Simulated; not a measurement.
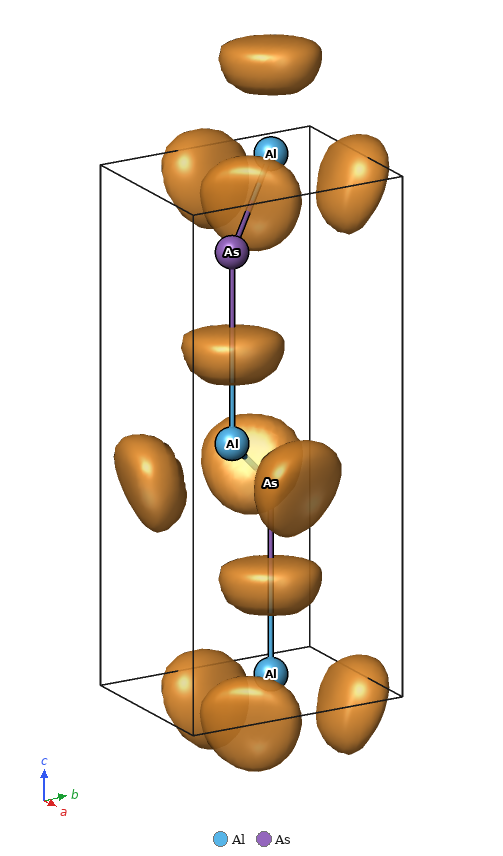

AlAs. Isosurface of the ELF at 0.8 (orange), seen slightly off an axis. Only the valence region is drawn (cores and ρ < 0.01 e/Å³ removed). Sticks mark near contacts.

Space group P6₃mc; a cell that goes back to a database of computed crystals (as listed there, or changed since), not necessarily the ambient phase; started from the database structure prototype, which need not be the ambient phase; changed on purpose from its base cell (biaxial xy strain -3.7%); computed pressure about 7 GPa in this cell.

Level of theory: DFT, r2SCAN, plane waves, PAW.

In a PAW calculation such maps are meaningful between the atoms, not at the nuclei.

Where are the electrons localised?

At this value the surface marks out eight regions between bonded Al–As atoms (shared pairs), counted in one cell of 4 atoms. Regions shared between cells count once.

Values along some short contacts:
Al–As (2.39 Å): the ELF peaks at about 0.95 between the atoms; a shared electron pair.

Does the calculation make it a metal, or give it a gap?

It is gapped, with a Kohn–Sham gap of 1.9 eV at the computed k-points (the band edges may lie off the mesh, which would make the gap smaller).

Run time: the r2SCAN single point behind this (4 atoms in its input) took 14 s of wall time on 4 threads of Intel Xeon at 2.5 GHz (Skylake/Cascade Lake), with a peak memory of 0.59 GiB. Launch command: `dft run input.yaml --threads 4 --pin off --max-ram 4608MiB --backend cpu --events-out ev --progress --plain --runs-dir out`. The host was shared with other jobs. The program was a development build.
